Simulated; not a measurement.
Here is a crystal structure:

```xyz
2
Lattice="2.4562 0.0000 0.0000 -1.2281 2.1271 0.0000 0.0000 0.0000 8.5238" Properties=species:S:1:pos:R:3 pbc="T T T"
C    -0.3000    1.4181    3.9619
C     1.2281    0.7090    4.5619
```

Q: What crystal do these data define?

A: The element is carbon. The cell holds two atoms.

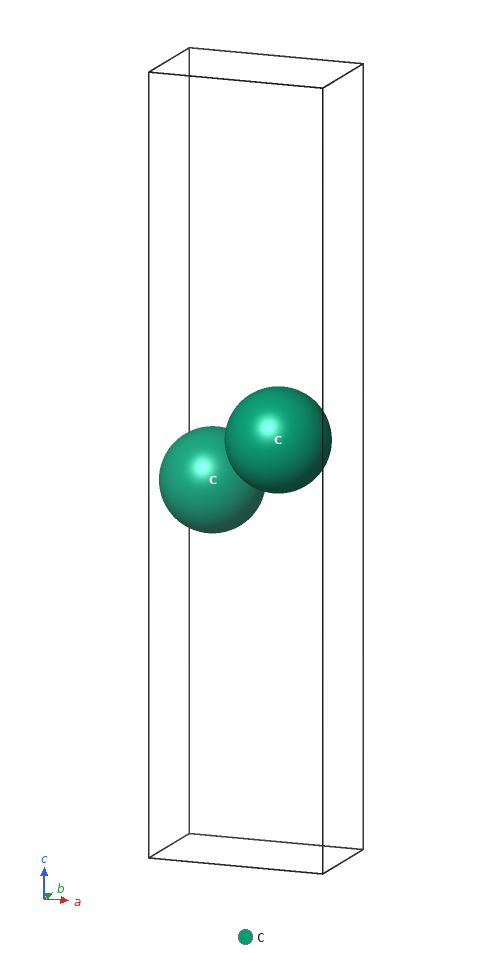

Spheres-only representation of a periodic structure, projected slightly off an axis. The parallelepiped is the simulation cell. Colours: carbon teal.

The initial geometry was a structure listed in the Materials Project. The cell was then strained or its atoms displaced on purpose. An electronic-structure calculation with the program was run on it.

At this level of theory the cell isn't at rest (force components up to 6.4 eV/Å), so its distances can differ from those at equilibrium, the more so the softer the solid.

Run time: the LDA single point behind this (2 atoms in its input) needed 1.7 min on one thread of Intel Xeon at 2.5 GHz (Skylake/Cascade Lake), with a peak memory of 0.89 GiB. The host was shared, and the program was a development build.
